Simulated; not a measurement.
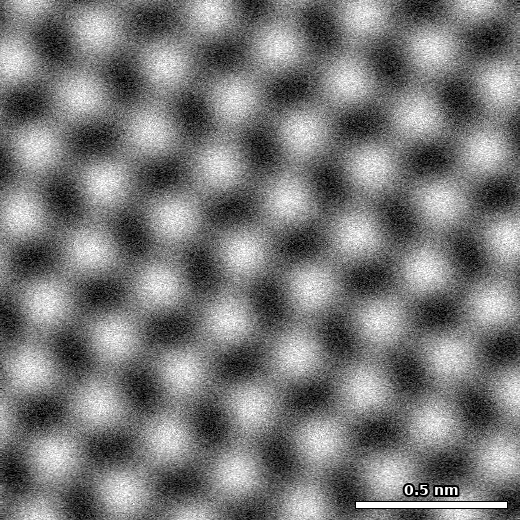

Phase-contrast TEM-like image of IrO₂ (P4_2/mnm, No. 136) along [101]. Simulated in the weak-phase-object approximation with neutral-atom potentials: 300 kV, Cs = 1.20 mm, defocus −583 Å (negative is underfocus), defocus spread 40 Å, aperture 0.49 1/Å. Shot noise and a slight drift were added. Structure used: the geometry given to an electronic-structure calculation, possibly off equilibrium.

Do the atom columns appear dark or bright, and why?

Answer. Dark. With positive Cs and underfocus sin χ is negative over the pass band, so the strongest columns (Ir) come out darker than the background.

What point resolution do these settings give, and which lattice spacings pass?

Answer. About 2.0 Å (0.66 |Cs|^(1/4) λ^(3/4) with λ = 0.0197 Å). The spacings that carry visible contrast are {101} at 2.57 Å, {200} at 2.25 Å, {111} at 2.23 Å. Columns 0.52 Å apart are closer than that and merge.

Run time: the calculation behind this (6 atoms in its input) took 5.2 s on 2 threads of Arm Neoverse V2, with a peak memory of 0.41 GiB. The host was shared, and the program was a development build.
